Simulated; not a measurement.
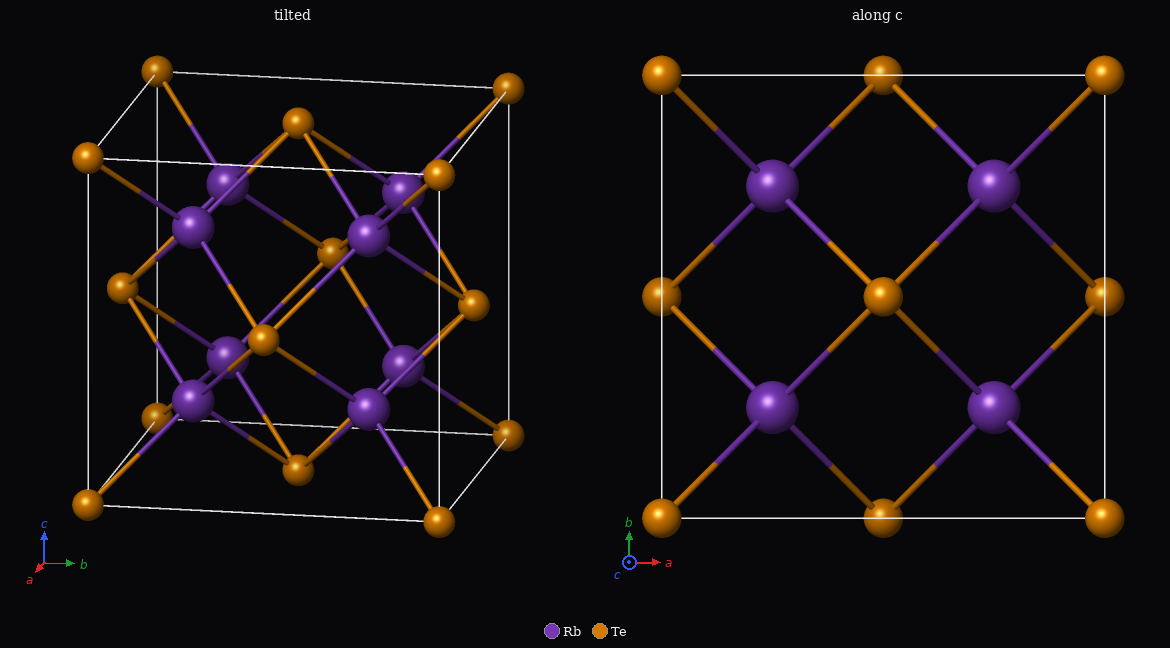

An orthographic ball-and-stick view of the structure, slightly off an axis and along the c axis. The lines enclose the conventional unit cell; boundary atoms appear with their images.

Rb₂Te, antifluorite, space group Fm-3m (No. 225), a = 8.552 Å, b = 8.552 Å, c = 8.552 Å, α = 90.00°, β = 90.00°, γ = 90.00°. The cell started as a structure listed in the Materials Project. Earlier steps of the study, as a rule a relaxation of our own, may have changed the cell and positions, so they can lie some per cent off the listed ones. It was run through an electronic-structure code as a DFT input.

This one geometry was computed with an electronic-structure code (DFT, plane waves, PAW) at three levels of theory: PBE, r2SCAN and HSE06. It was relaxed beforehand with r2SCAN.

**How does the band gap change with the level of theory?**

PBE: a gap of 1.91 eV, indirect; r2SCAN: a gap of 2.29 eV, indirect; HSE06: a gap of 2.66 eV, indirect.

**Collect the results in a table.**

| level | cutoff (eV) | k-mesh of the run's cell | gap (eV) | pressure (GPa) |
| --- | --- | --- | --- | --- |
| PBE | 420 | 6×6×6 | 1.91 | 0.2 |
| r2SCAN | 500 | 6×6×6 | 2.29 | 0.0 |
| HSE06 | 420 | 4×4×4 | 2.66 | 0.0 |

Gaps are taken on the k-mesh, the band path or extra points of each run.

Wall time of the runs with 3 atoms in the input: PBE single point, 1.2 s; r2SCAN single point, 2.9 s; HSE06 single point, 39 s. They ran on 4 threads of Arm Neoverse V1. Launch command: `dft run input.yaml --threads 4 --pin off --max-ram 4608MiB --backend cpu --events-out ev --progress --plain --runs-dir out`. This isn't a like-for-like benchmark. The hosts were shared, so the times are rough. The program was a development build.
